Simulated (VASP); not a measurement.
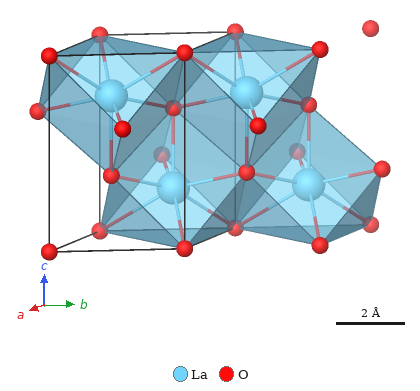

The structure (polyhedral view of the cell of the calculation, repeated 1 × 2 × 1, seen slightly off an axis; polyhedra are completed across the faces of the cell).

## Band-structure calculation of La2O3

The run: band-structure calculation of La2O3 (P-3m1, 5 atoms in the cell). Method and program: DFT, PBE, plane waves, PAW (VASP 6.6.1).

The structure derives from a Materials Project entry. The geometry comes from this level: r2SCAN (a point of a series of strains). It belongs to a series of runs on one base structure; here: epitaxial_xy strain +3.0%.

**OSZICAR**
```
N       E                     dE             d eps       ncg     rms          rms(c)
DAV:   1     0.473315410335E+03    0.47332E+03   -0.15466E+04  4048   0.217E+03
DAV:   2     0.855981476514E+02   -0.38772E+03   -0.36839E+03  5072   0.354E+02
DAV:   3    -0.327933584102E+02   -0.11839E+03   -0.11437E+03  6348   0.195E+02
DAV:   4    -0.464314011111E+02   -0.13638E+02   -0.13600E+02  6556   0.717E+01
DAV:   5    -0.473763574254E+02   -0.94496E+00   -0.94416E+00  6784   0.208E+01    0.147E+01
DAV:   6    -0.417857791829E+02    0.55906E+01   -0.50543E+01  6144   0.374E+01    0.756E+00
DAV:   7    -0.417328386124E+02    0.52941E-01   -0.55752E+00  7488   0.211E+01    0.340E+00
DAV:   8    -0.417319973886E+02    0.84122E-03   -0.58800E-01  6616   0.572E+00    0.117E+00
DAV:   9    -0.417265176848E+02    0.54797E-02   -0.10241E-01  7088   0.240E+00    0.344E-01
DAV:  10    -0.417292367506E+02   -0.27191E-02   -0.26082E-02  6704   0.946E-01    0.173E-01
DAV:  11    -0.417306510694E+02   -0.14143E-02   -0.97202E-03  7008   0.667E-01    0.142E-01
DAV:  12    -0.417306821064E+02   -0.31037E-04   -0.35208E-03  6192   0.354E-01    0.533E-02
DAV:  13    -0.417307194715E+02   -0.37365E-04   -0.11554E-03  7184   0.218E-01    0.236E-02
DAV:  14    -0.417307259252E+02   -0.64537E-05   -0.15522E-04  6240   0.879E-02    0.105E-02
DAV:  15    -0.417307257415E+02    0.18366E-06   -0.26815E-05  6520   0.397E-02    0.276E-03
DAV:  16    -0.417307260511E+02   -0.30957E-06   -0.58080E-06  6528   0.139E-02    0.328E-03
DAV:  17    -0.417307258068E+02    0.24431E-06   -0.17447E-06  6376   0.843E-03    0.350E-04
DAV:  18    -0.417307258240E+02   -0.17230E-07   -0.12269E-07  4192   0.321E-03
   1 F= -.41730726E+02 E0= -.41730726E+02  d E =-.138723E-10
       N       E                     dE             ncg
DAV:   1     0.706970872010E+04   -0.48058E+04      424
DAV:   2     0.443458110790E+04   -0.26351E+04      544
DAV:   3     0.384829946978E+04   -0.58628E+03      636
DAV:   4     0.376866083916E+04   -0.79639E+02      700
DAV:   5     0.376413873317E+04   -0.45221E+01      672
DAV:   6     0.376367978528E+04   -0.45895E+00      704
DAV:   7     0.376365062953E+04   -0.29156E-01      664
DAV:   8     0.376364717683E+04   -0.34527E-02      704
DAV:   9     0.376364688597E+04   -0.29087E-03      696
DAV:  10     0.376364683521E+04   -0.50753E-04      704
DAV:  11     0.376364683071E+04   -0.45014E-05      720
DAV:  12     0.376364683002E+04   -0.69527E-06      616
DAV:  13     0.376364682997E+04   -0.51057E-07      488
```

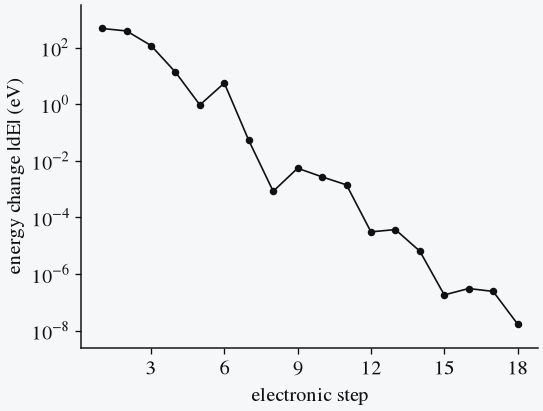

Convergence of the self-consistent field: energy change |dE| against the electronic step. It takes 18 electronic steps. The density is held fixed in the first few steps, and dE rises again when its update begins.

**Parts of OUTCAR**
```
k-points           NKPTS =     69   k-points in BZ     NKDIM =     69   number of bands    NBANDS=     28

   NELECT =      40.0000    total number of electrons

   dimension x,y,z NGX =    30 NGY =   30 NGZ =   48
   dimension x,y,z NGXF=    60 NGYF=   60 NGZF=   96

  energy-cutoff  :      520.00
  volume of cell :       83.73
      direct lattice vectors                 reciprocal lattice vectors
     4.053154591  0.000000000  0.000000000     0.246721406  0.142444670  0.000000000
    -2.026577295  3.510134841  0.000000000    -0.000000000  0.284889341  0.000000000
     0.000000000  0.000000000  5.885035050     0.000000000  0.000000000  0.169922522

 k-points in reciprocal lattice and weights: KPOINTS created by Atomic Simulation Env
   0.00000000  0.00000000  0.00000000       0.002
   0.08333333 -0.00000000  0.00000000       0.010
   0.16666667 -0.00000000  0.00000000       0.010
   0.25000000 -0.00000000  0.00000000       0.010
   0.33333333 -0.00000000  0.00000000       0.010
   0.41666667  0.00000000  0.00000000       0.010
   0.50000000 -0.00000000  0.00000000       0.005
   0.08333333  0.08333333  0.00000000       0.010
   0.16666667  0.08333333  0.00000000       0.021
   0.25000000  0.08333333  0.00000000       0.021
   0.33333333  0.08333333  0.00000000       0.021
   0.41666667  0.08333333  0.00000000       0.021
   0.16666667  0.16666667  0.00000000       0.010
   0.25000000  0.16666667  0.00000000       0.021
   0.33333333  0.16666667  0.00000000       0.021
   0.41666667  0.16666667  0.00000000       0.010
   0.25000000  0.25000000  0.00000000       0.010
   0.33333333  0.25000000  0.00000000       0.021
   0.33333333  0.33333333  0.00000000       0.003
   0.00000000  0.00000000  0.25000000       0.003
   0.08333333 -0.00000000  0.25000000       0.010
  -0.00000000  0.08333333  0.25000000       0.010
   0.16666667 -0.00000000  0.25000000       0.010
  -0.00000000  0.16666667  0.25000000       0.010
   0.25000000 -0.00000000  0.25000000       0.010
   0.00000000  0.25000000  0.25000000       0.010
   0.33333333 -0.00000000  0.25000000       0.010
  -0.00000000  0.33333333  0.25000000       0.010
   0.41666667  0.00000000  0.25000000       0.010
  -0.00000000  0.41666667  0.25000000       0.010
   0.50000000 -0.00000000  0.25000000       0.010
   0.08333333  0.08333333  0.25000000       0.021
   0.16666667  0.08333333  0.25000000       0.021
  -0.08333333  0.25000000  0.25000000       0.021
   0.25000000  0.08333333  0.25000000       0.021
  -0.08333333  0.33333333  0.25000000       0.021
   0.33333333  0.08333333  0.25000000       0.021
  -0.08333333  0.41666667  0.25000000       0.021
   0.41666667  0.08333333  0.25000000       0.021
  -0.08333333  0.50000000  0.25000000       0.021
   0.16666667  0.16666667  0.25000000       0.021
   0.25000000  0.16666667  0.25000000       0.021
  -0.16666667  0.41666667  0.25000000       0.021
   0.33333333  0.16666667  0.25000000       0.021
  -0.16666667  0.50000000  0.25000000       0.021
   0.41666667  0.16666667  0.25000000       0.021
   0.25000000  0.25000000  0.25000000       0.021
   0.33333333  0.25000000  0.25000000       0.021
  -0.25000000 -0.41666667  0.25000000       0.021
   0.33333333  0.33333333  0.25000000       0.007
   0.00000000  0.00000000  0.50000000       0.002
   0.08333333 -0.00000000  0.50000000       0.010
   0.16666667 -0.00000000  0.50000000       0.010
   0.25000000 -0.00000000  0.50000000       0.010
   0.33333333 -0.00000000  0.50000000       0.010
   0.41666667  0.00000000  0.50000000       0.010
   0.50000000 -0.00000000  0.50000000       0.005
   0.08333333  0.08333333  0.50000000       0.010
   0.16666667  0.08333333  0.50000000       0.021
   0.25000000  0.08333333  0.50000000       0.021
   0.33333333  0.08333333  0.50000000       0.021
   0.41666667  0.08333333  0.50000000       0.021
   0.16666667  0.16666667  0.50000000       0.010
   0.25000000  0.16666667  0.50000000       0.021
   0.33333333  0.16666667  0.50000000       0.021
   0.41666667  0.16666667  0.50000000       0.010
   0.25000000  0.25000000  0.50000000       0.010
   0.33333333  0.25000000  0.50000000       0.021
   0.33333333  0.33333333  0.50000000       0.003

 E-fermi :   6.2974

 k-point     1 :       0.0000    0.0000    0.0000
  band No.  band energies     occupation
      1     -24.2164      2.00000
      2     -23.9511      2.00000
      3     -11.0849      2.00000
      4      -9.9498      2.00000
      5      -9.3783      2.00000
      6      -7.7469      2.00000
      7      -7.7469      2.00000
      8      -7.4611      2.00000
      9      -7.4611      2.00000
     10      -7.3329      2.00000
     11      -6.7200      2.00000
     12       3.4336      2.00000
     13       3.4336      2.00000
     14       3.6816      2.00000
     15       3.6816      2.00000
     16       4.0118      2.00000
     17       4.2563      2.00000
     18       5.4568      2.00000
     19       5.4568      2.00000
     20       5.6686      2.00000
     21       9.9832      0.00000
     22      10.0175      0.00000
     23      10.0175      0.00000
     24      10.8952      0.00000
     25      10.9237      0.00000
     26      10.9237      0.00000
     27      10.9818      0.00000
     28      11.1367      0.00000

 k-point     2 :       0.0833   -0.0000    0.0000
  band No.  band energies     occupation
      1     -24.2066      2.00000
      2     -23.9491      2.00000
      3     -11.0829      2.00000
      4     -10.0660      2.00000
      5      -9.4753      2.00000
      6      -7.7717      2.00000
      7      -7.6583      2.00000
      8      -7.4646      2.00000
      9      -7.3682      2.00000
     10      -7.3355      2.00000
     11      -6.7243      2.00000
     12       3.5052      2.00000
     13       3.5159      2.00000
     14       3.5661      2.00000
     15       3.7181      2.00000
     16       4.0293      2.00000
     17       4.4350      2.00000
     18       5.3563      2.00000
     19       5.4461      2.00000
     20       5.6546      2.00000
     21      10.0498      0.00000
     22      10.0696      0.00000
     23      10.0742      0.00000
     24      10.8726      0.00000
     25      10.8995      0.00000
     26      10.9115      0.00000
     27      11.0184      0.00000
     28      11.1324      0.00000

 k-point     3 :       0.1667   -0.0000    0.0000
  band No.  band energies     occupation
      1     -24.1790      2.00000
      2     -23.9444      2.00000
      3     -11.0921      2.00000
      4     -10.3443      2.00000
      5      -9.6572      2.00000
      6      -7.8353      2.00000
      7      -7.5582      2.00000
      8      -7.4776      2.00000
      9      -7.3055      2.00000
     10      -7.2149      2.00000
     11      -6.6392      2.00000
     12       3.4313      2.00000
     13       3.6755      2.00000
     14       3.7524      2.00000
     15       3.8429      2.00000
     16       4.0787      2.00000
     17       4.7035      2.00000
     18       5.1158      2.00000
     19       5.4270      2.00000
     20       5.6532      2.00000
     21      10.0717      0.00000
     22      10.2071      0.00000
     23      10.2072      0.00000
     24      10.8478      0.00000
     25      10.8801      0.00000
     26      10.8935      0.00000
     27      11.0673      0.00000
     28      11.1015      0.00000

 k-point     4 :       0.2500   -0.0000    0.0000
  band No.  band energies     occupation
      1     -24.1387      2.00000
      2     -23.9401      2.00000
      3     -11.1416      2.00000
      4     -10.6722      2.00000
      5      -9.7558      2.00000
      6      -7.9150      2.00000
      7      -7.6842      2.00000
      8      -7.5008      2.00000
      9      -7.3634      2.00000
     10      -6.9101      2.00000
     11      -6.4231      2.00000
     12       3.4199      2.00000
     13       3.7971      2.00000
     14       4.0225      2.00000
     15       4.1276      2.00000
     16       4.1585      2.00000
     17       4.8634      2.00000
     18       4.9183      2.00000
     19       5.4206      2.00000
     20       5.6733      2.00000
     21       9.9486      0.00000
     22      10.2892      0.00000
     23      10.3851      0.00000
     24      10.8402      0.00000
     25      10.8472      0.00000
     26      10.9118      0.00000
     27      11.0149      0.00000
     28      11.0663      0.00000

 k-point     5 :       0.3333   -0.0000    0.0000
  band No.  band energies     occupation
      1     -24.0937      2.00000
      2     -23.9402      2.00000
      3     -11.2257      2.00000
      4     -10.9671      2.00000
      5      -9.7176      2.00000
      6      -7.9890      2.00000
      7      -7.9306      2.00000
      8      -7.5276      2.00000
      9      -7.4344      2.00000
     10      -6.5874      2.00000
     11      -6.2288      2.00000
     12       3.5112      2.00000
     13       3.8528      2.00000
     14       4.0579      2.00000
     15       4.3431      2.00000
     16       4.5003      2.00000
     17       4.9130      2.00000
     18       4.9672      2.00000
     19       5.4193      2.00000
     20       5.6546      2.00000
     21       9.7722      0.00000
     22      10.3306      0.00000
     23      10.5557      0.00000
     24      10.8030      0.00000
     25      10.8299      0.00000
     26      10.9206      0.00000
     27      10.9808      0.00000
     28      11.0021      0.00000

 [... the levels of 63 k-points are left out ...]

 k-point    69 :       0.3333    0.3333    0.5000
  band No.  band energies     occupation
      1     -23.9819      2.00000
      2     -23.9819      2.00000
      3     -11.4143      2.00000
      4     -11.4143      2.00000
      5      -9.8634      2.00000
      6      -8.1358      2.00000
      7      -7.6294      2.00000
      8      -7.6294      2.00000
      9      -7.1016      2.00000
     10      -6.3032      2.00000
     11      -6.3032      2.00000
     12       3.4269      2.00000
     13       3.4269      2.00000
     14       4.2340      2.00000
     15       4.3010      2.00000
     16       4.3010      2.00000
     17       5.2021      2.00000
     18       5.4680      2.00000
     19       5.6289      2.00000
     20       5.6289      2.00000
     21       9.9335      0.00000
     22      10.4253      0.00000
     23      10.5746      0.00000
     24      10.5746      0.00000
     25      10.7744      0.00000
     26      10.9082      0.00000
     27      10.9110      0.00000
     28      10.9474      0.00000

  Total       -2.5225583     -2.5225583      0.6695530      0.0000000      0.0000000     -0.0000000
  in kB      -48.2709419    -48.2709419     12.8123709      0.0000000      0.0000000     -0.0000000
  external PRESSURE =     -27.9098376 kB  Pullay stress =       0.0000000 kB

 POSITION                                       TOTAL-FORCE (eV/Angst)
 -----------------------------------------------------------------------------------
      2.02658      1.17004      4.44635         0.000000      0.000000     -0.054205
     -0.00000      2.34009      1.43868        -0.000000     -0.000000      0.054205
      2.02658      1.17004      2.05189        -0.000000      0.000000      0.002895
     -0.00000      2.34009      3.83315        -0.000000     -0.000000     -0.002895
      0.00000      0.00000      0.00000         0.000000      0.000000      0.000000
 -----------------------------------------------------------------------------------
    total drift:                                0.000000      0.000000     -0.000000

  FREE ENERGIE OF THE ION-ELECTRON SYSTEM (eV)
  ---------------------------------------------------
  free  energy   TOTEN  =       -41.7307258240 eV

  energy  without entropy=      -41.7307258240  energy(sigma->0) =      -41.73072582
```

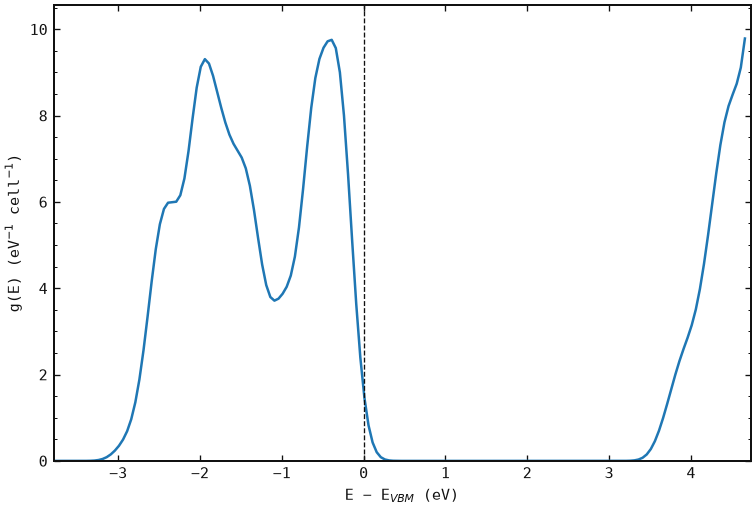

Density of states (the curve is built from the levels of the k mesh with Gaussians 0.3 eV wide, which also blur the band edges), with energies from the valence-band top. There is a gap of 3.57 eV on the k-point mesh. Small ripples come from the finite k-point mesh.

The run was set up as follows.

**INCAR**
```
ENCUT = 520.000000
SIGMA = 0.020000
EDIFF = 1.00e-07
GGA = PE
PREC = Accurate
IBRION = -1
ISIF = 2
ISMEAR = -1
NBANDS = 28
NELM = 120
NSW = 0
LASPH = .TRUE.
LCHARG = .FALSE.
LWAVE = .FALSE.
LREAL = .FALSE.
```

**KPOINTS**
```
KPOINTS created by Atomic Simulation Environment
0
Gamma
12 12 4
0 0 0
```

**KPOINTS_OPT**
```
special points
7
Reciprocal
0.0000000000 0.0000000000 0.0000000000 1
0.5000000000 0.0000000000 0.0000000000 1
0.3333333333 0.3333333333 0.0000000000 1
0.0000000000 0.0000000000 0.5000000000 1
0.5000000000 0.0000000000 0.5000000000 1
0.3333333333 0.3333333333 0.5000000000 1
0.0000000000 0.5000000000 0.5000000000 1
```

**POSCAR**
```
La O
 1.0000000000000000
     4.0531545909087043    0.0000000000288675    0.0000000000000000
    -2.0265772954793526    3.5101348411780280    0.0000000000000000
     0.0000000000000000    0.0000000000000000    5.8850350497999999
 La  O
   2   3
Cartesian
  2.0265772954460179  1.1700449470785876  4.4463509606834499
 -0.0000000000166672  2.3400898941283077  1.4386840891165504
  2.0265772954460179  1.1700449470785876  2.0518879022720817
 -0.0000000000166672  2.3400898941283077  3.8331471475279186
  0.0000000000000000 -0.0000000000000000 -0.0000000000000000
```

Command:
```bash
mpirun -np 1 vasp_std
```

**Key numbers**

| quantity | value |
| --- | --- |
| outcome | converged |
| space group (tolerance 0.01 Å) | P-3m1 (164) |
| electrons treated | 40 |
| free energy | −41.7307 eV |
| Fermi energy | 6.297 eV |
| band gap | 3.57 eV |
| pressure | −2.79 GPa |
| largest force (length of the vector) | 0.054 eV/Å |
| hardware | 1 CPU thread, shared host |
| wall time | 4.6 min |
| peak memory | 0.36 GiB |

Hardware: one MPI rank of Intel Xeon Platinum 8488C. The machine was shared with other jobs.
